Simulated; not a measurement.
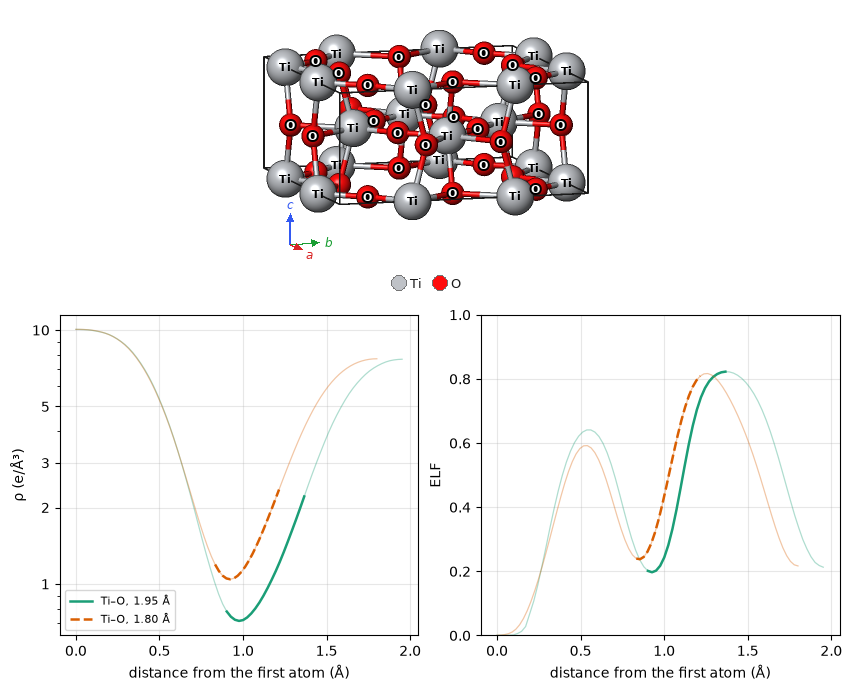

*TiO₂. Valence pseudo-density and ELF along straight lines between neighbouring atoms. Thin, pale parts lie inside the atomic spheres. The structure is drawn too.*

Space group I4/m; a structure from a database of computed crystals, not necessarily the ambient phase; computed pressure about −3 GPa in this cell.

Level of theory: Kohn-Sham DFT of a periodic cell, PBEsol, built-in PAW.

In a PAW calculation such maps are meaningful between the atoms, not at the nuclei.

```
CELL_PARAMETERS angstrom
8.70152 0.00000 0.00000
0.00000 -8.70152 0.00000
0.00000 0.00000 -3.77511
ATOMIC_POSITIONS crystal
Ti 0.49714 0.20772 0.50000
Ti 0.99714 0.70772 0.00000
Ti 0.29228 0.99714 0.00000
Ti 0.79228 0.49714 0.50000
Ti 0.20772 0.50286 0.50000
Ti 0.70772 0.00286 0.00000
Ti 0.50286 0.79228 0.50000
Ti 0.00286 0.29228 0.00000
O 0.34922 0.00114 0.50000
O 0.84922 0.50114 0.00000
O 0.15960 0.83834 0.00000
O 0.65960 0.33834 0.50000
O 0.49886 0.84922 0.00000
O 0.99886 0.34922 0.50000
O 0.33834 0.34040 0.50000
O 0.83834 0.84040 0.00000
O 0.66166 0.65960 0.50000
O 0.16166 0.15960 0.00000
O 0.00114 0.65078 0.50000
O 0.50114 0.15078 0.00000
O 0.34040 0.66166 0.50000
O 0.84040 0.16166 0.00000
O 0.65078 0.99886 0.50000
O 0.15078 0.49886 0.00000
```

**Compare the contacts.**

Ti–O (1.95 Å): the density is about 0.72 e/Å³ at the midpoint; the ELF peaks at about 0.80 in the valence shell of O, 0.6 Å from its nucleus, and is about 0.20 at the midpoint: no shared electron pair shows on this line.
Ti–O (1.80 Å): ρ at the midpoint is about 1.1 e/Å³; the ELF peaks at about 0.80 in the valence shell of O, 0.5 Å from its nucleus, and is about 0.25 at the midpoint: no shared electron pair shows on this line.

Timing: the PBEsol band structure behind this (12 atoms in its input) took 22 s of wall time on 4 threads of Arm Neoverse V2, with a peak memory of 1.1 GiB. Command: `dft run input.yaml --threads 4 --pin off --max-ram 11264MiB --backend cpu --events-out ev --progress --plain --runs-dir out`. The host was shared, so the time is rough. The program was a development build.
